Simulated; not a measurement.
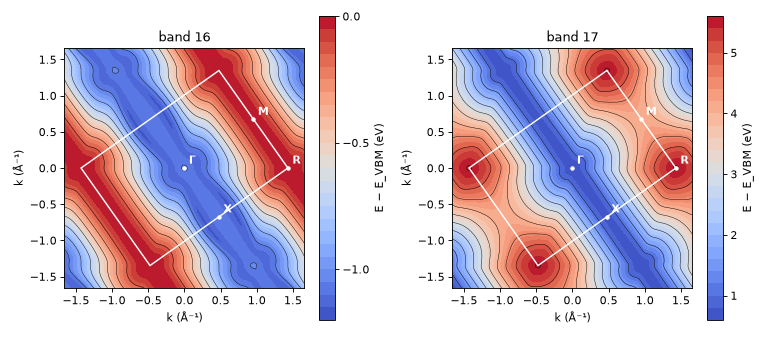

Two bands of WO3 in space group Pm-3m over the plane through Γ, R and M: the highest mostly filled and the lowest mostly empty one.

Method: DFT PBE, scalar-relativistic, plane waves, PAW; levels and slopes on a dense k mesh at the converged density. No spin polarisation. k mesh for the levels: 32×32×32. The geometry was not relaxed (residual pressure 4 GPa). The cell comes from a database of computed structures, not from a measurement.

> Give both levels and their distance at the named points.

```
point  lower band (eV)  upper band (eV)  distance (eV)
    Γ            −1.03             0.65           1.68
    R             0.00             5.51           5.51
    M            −0.01             4.14           4.15
    X            −1.06             0.70           1.76
```

> Where are the band edges of the whole zone?

The valence band has one maximum at R, three bands meeting there; the conduction band has one minimum at Γ, three bands meeting there, with masses of 0.16 and over 10 mₑ among them, each the same along x, y and z. The gap is indirect, 0.65 eV at this level of theory, which underestimates gaps and can reorder valleys that lie close.

Spin-orbit coupling, left out here, can change the gap, its kind, the place of the band edges and the masses, since the compound holds W.

Timing: the run behind this (4 atoms in its input) took 91 s of wall time on one thread of Arm Neoverse N1, with a peak memory of 0.81 GiB. Command: `dft run input.yaml --threads 1 --pin off --max-ram 3072MiB --backend cpu --events-out ev --progress --plain --runs-dir out`. The host was shared, and the program was a development build.
